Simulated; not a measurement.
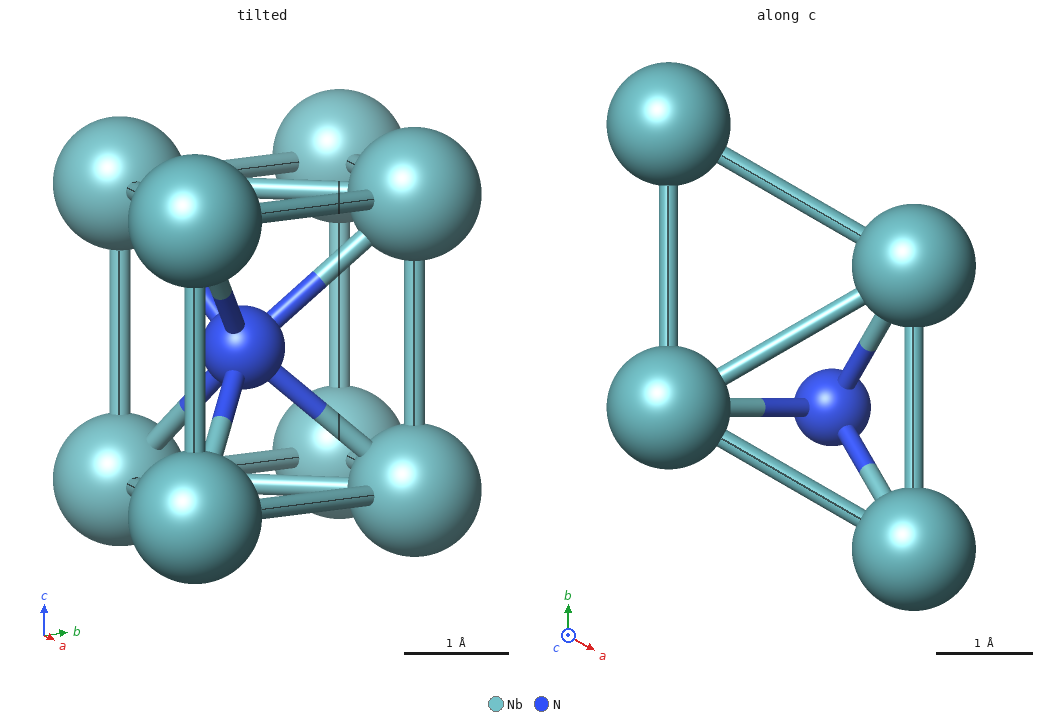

Drawn in the ball-and-stick manner and seen slightly off an axis and along the c axis. The edges of the conventional unit cell are marked. Cell: a = 2.95 Å, b = 2.95 Å, c = 2.88 Å, α = 90.00°, β = 90.00°, γ = 120.00°.

The structure comes from a structure as deposited in the Crystallography Open Database. Earlier steps of the study may have refined or changed the cell and positions. A calculation with the program used it as input.

Characterise what is shown.

Answer. The structure is one of NbN. Space group P-6m2 (No. 187), lattice primitive hexagonal. It belongs to the family called tungsten carbide (WC) type. Counting shared atoms by their share gives 1 Nb, 1 N, or 2 atoms. Nb is linked to eight Nb and six N (about 2.9 to 3.0 Å to Nb, 2.2 Å to N). The N atoms are each bonded to six Nb in a trigonal prismatic arrangement at about 2.2 Å. The bonds build a three-dimensional framework.

Electronic-structure method: DFT r2SCAN, scalar-relativistic, plane waves, PAW. Parameters: E_cut = 500 eV, an 18×18×14 grid in reciprocal space, Gaussian smearing of 0.1 eV, no spin polarisation.

Metal or not?

Answer. No gap: in this calculation bands cross the Fermi level.

Give the Bader charge of each element.

Answer. Nb +1.59 e; N -1.59 e.

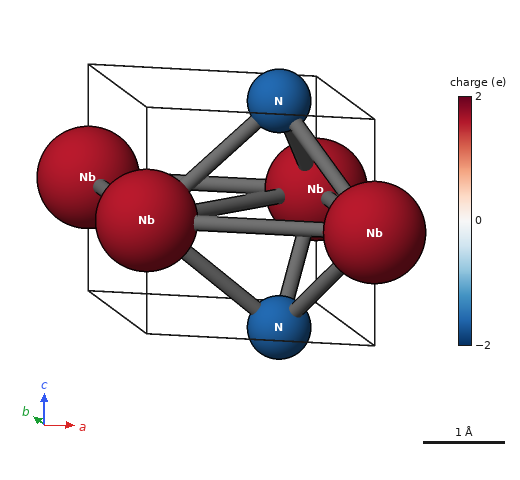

The atoms coloured by those charges. The run's cell of 2 atoms is drawn, so axes and origin can differ from the first picture.

Is this an equilibrium geometry for the method given?

Answer. Yes. All forces vanish to within 0.01 eV/Å. The pressure is 0.0 GPa, close to zero.

The r2SCAN single point behind this (2 atoms in its input) took 60 s on one thread of Intel Xeon Platinum 8488C (Sapphire Rapids). The command was `dft run input.yaml --threads 1 --pin off --max-ram 2560MiB --backend cpu --events-out ev --progress --plain --runs-dir out`. The host was shared, so the time is rough. The program was a development build.
